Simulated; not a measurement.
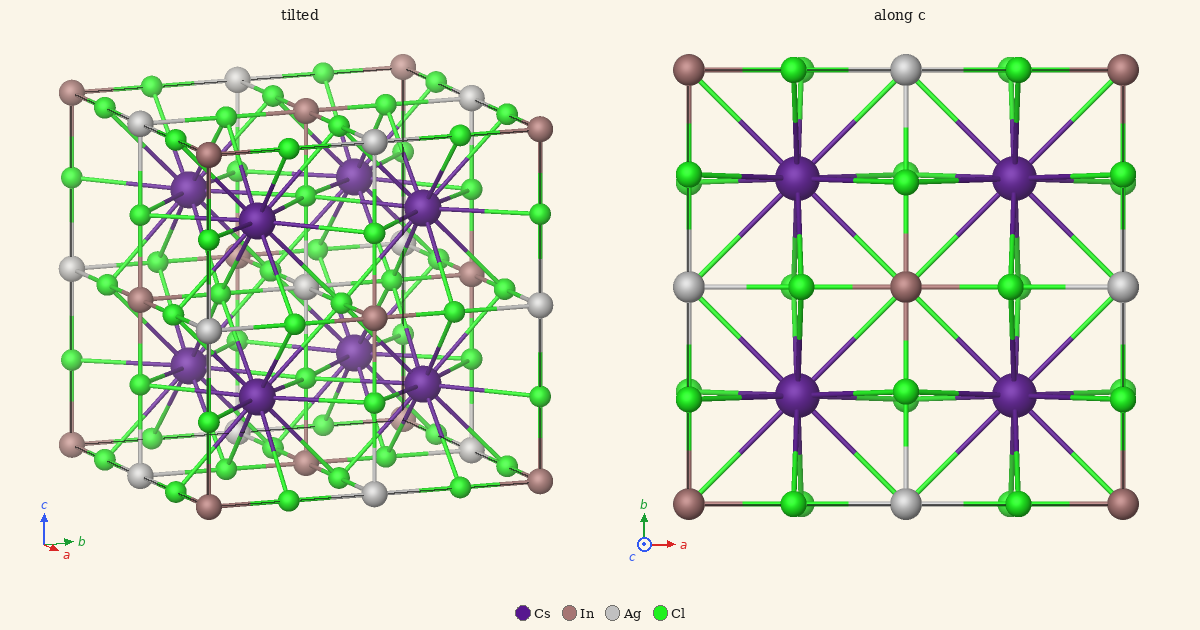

The image is a ball-and-stick drawing of a crystal, viewed slightly off an axis and along the c axis. The lines enclose the conventional unit cell; boundary atoms appear with their images. Cell: a = 10.66 Å, b = 10.66 Å, c = 10.66 Å, α = 90.00°, β = 90.00°, γ = 90.00°.

The initial geometry was a measured structure from the Crystallography Open Database. Earlier steps of the study may have refined or changed the cell and positions. It went into a calculation with the program.

Question: Summary of the structure:

Answer: The material is Cs2InAgCl6. The symmetry is that of Fm-3m (No. 225), on a face-centred cubic lattice. The prototype is double perovskite (elpasolite, K₂NaAlF₆ type). With Z = 4, the cell contains 8 Cs, 4 In, 4 Ag, 24 Cl. Around each Cs lie twelve Cl in a cuboctahedral arrangement at about 3.8 Å. Each In atom has six Cl in an octahedral arrangement at about 2.6 Å around it. Around each Ag lie six Cl in an octahedral arrangement at about 2.8 Å. Each Cl is bonded to four Cs, one In and one Ag in a distorted octahedral arrangement (about 3.8 Å to Cs, 2.6 Å to In, 2.8 Å to Ag). The bonds build a three-dimensional framework.

Run with DFT PBE, scalar-relativistic, plane waves, PAW and these settings: 420 eV cutoff, k-points about 0.17 Å⁻¹ apart, Gaussian smearing of 0.02 eV, no spin polarisation.

Question: How large a gap does the method give, if there is one?

Answer: A semiconductor at this level, with a gap of 1.03 eV, direct.

Question: What charge does Bader's analysis assign to each element?

Answer: Cs +0.88 e; In +1.59 e; Ag +0.64 e; Cl -0.66 e.

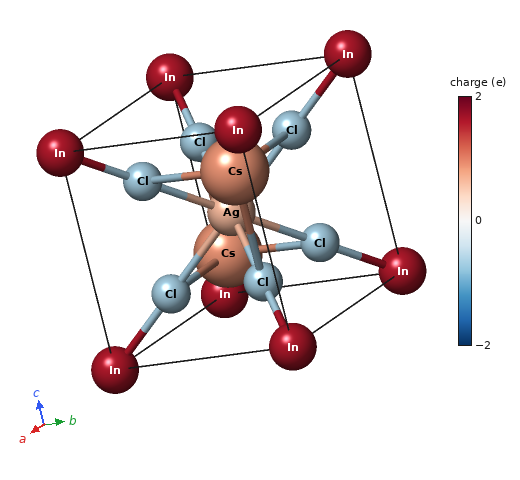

The atoms coloured by those charges. The run's cell of 10 atoms is drawn, so axes and origin can differ from the first picture.

Question: Is the structure in equilibrium?

Answer: Yes. All forces vanish to within 0.01 eV/Å. The pressure is 0.0 GPa, close to zero.

Cost: a run of the PBE single point behind this (10 atoms in its input) needed 90 s (wall time) on 2 threads of Arm Neoverse V1, with a peak memory of 1.3 GiB. The command was `dft run input.yaml --threads 2 --pin off --max-ram 5120MiB --backend cpu --events-out ev --progress --plain --runs-dir out`. The host was shared, and the program was a development build.
